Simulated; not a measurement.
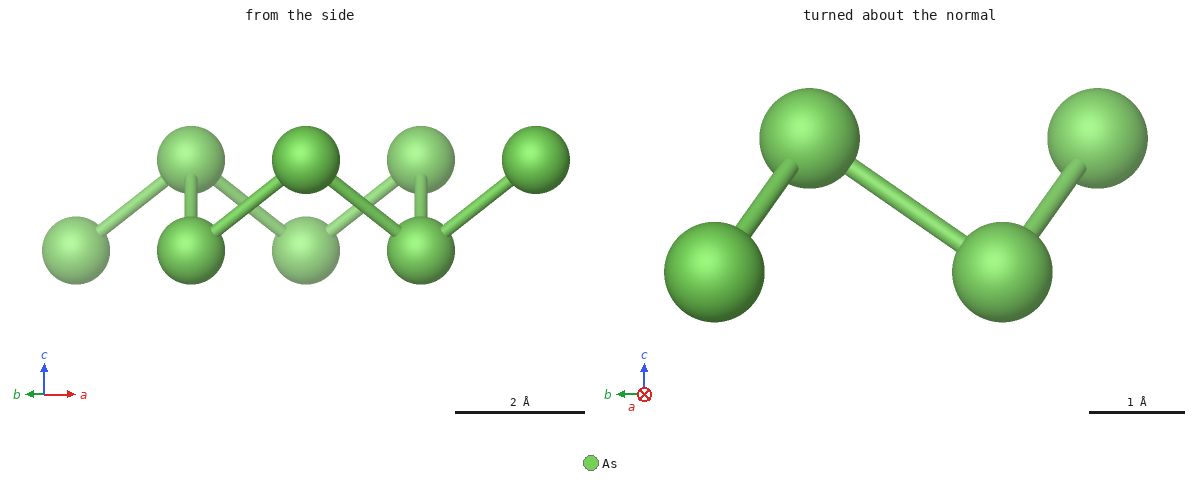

A ball-and-stick picture of a periodic sheet, seen from the side and turned about the normal. The surface normal points up in side views; the vacuum is left out. 2×2 cells are drawn in the plane, with atoms at the edges repeated.

The cell holds 2 As.

Question: What is the thickness of the slab?

Answer: About 1.4 Å from the lowest to the highest atom.

Question: What layers make up the slab, from top to bottom?

Answer: Two planes: As / As.

Question: Describe the bonding.

Answer: Each As atom has three As in a trigonal pyramidal arrangement at about 2.5 Å around it. The bonds build As layers parallel to the surface.

Its origin is a measured structure from the Crystallography Open Database, from which a slab or single sheet was cut. The cell was then strained or its atoms displaced on purpose. The atoms were relaxed in a fixed cell with DFT PBE+D3(BJ), scalar-relativistic, plane waves, PAW.

Timing: the PBE+D3(BJ) relaxation behind this (2 atoms in its input) took 32 s (wall time) on one thread (processor not recorded). Command: `dft run input.yaml --threads 1 --pin off --max-ram 3072MiB --backend cpu --events-out ev --progress --plain --runs-dir out`. The program was a development build.
